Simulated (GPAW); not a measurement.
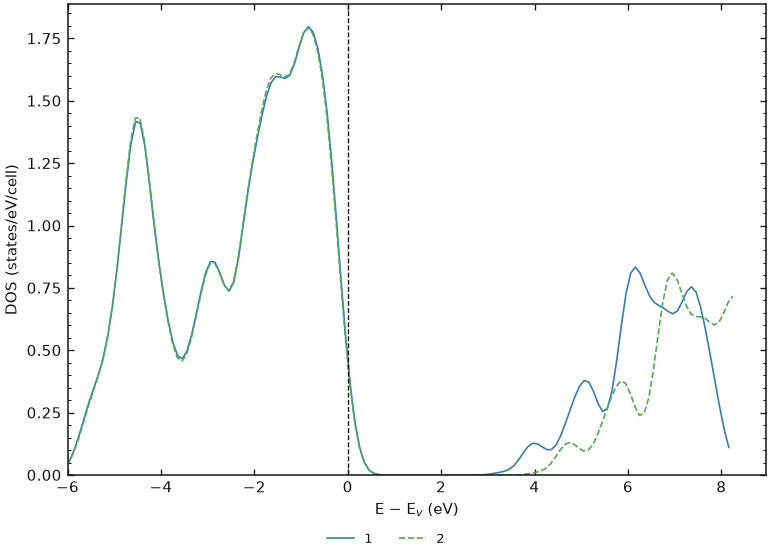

Total densities of states of zincblende AlN, space group F-43m, 2 atoms in the primitive cell (cubic a = 4.368 Å), by two methods on the same cell. The DOS curves are built from the levels of the k mesh with Gaussians 0.55 eV wide, which also blur the band edges; ripples of that width can come from the mesh. Each is counted from its own valence-band top.

### Which curve is which? The methods: mBEEF, PW91.

1 is PW91; 2 is mBEEF. PW91 gives a gap of 3.35 eV and mBEEF gives a gap of 4.11 eV.

Settings. PW91: PAW data sets generated in the run's folder for this functional, no spin polarisation, no spin-orbit coupling, 10×10×10 k mesh, 800 eV cutoff, Fermi-Dirac smearing of 0.05 eV (GPAW 26.7.0). mBEEF: GPAW PAW data sets (gpaw-data 1.2.1), no spin polarisation, no spin-orbit coupling, 10×10×10 k mesh, 800 eV cutoff, Fermi-Dirac smearing of 0.05 eV (GPAW).

Gaps are the smallest over all k points computed. The cell is at −0 GPa in mBEEF and 5 GPa in PW91. The usual form of AlN is wurtzite. mBEEF: the PAW data sets were made with another functional. LDA, GGA and most meta-GGA functionals understate gaps.

Wall times with 2 atoms in the input: PW91 band structure, 22 s on one thread of Arm Neoverse V2; mBEEF band structure, 64 s on one thread of Intel Xeon Platinum 8488C (Sapphire Rapids). The times give a sense of scale, and aren't a controlled comparison. The hosts were shared, so the times are rough.
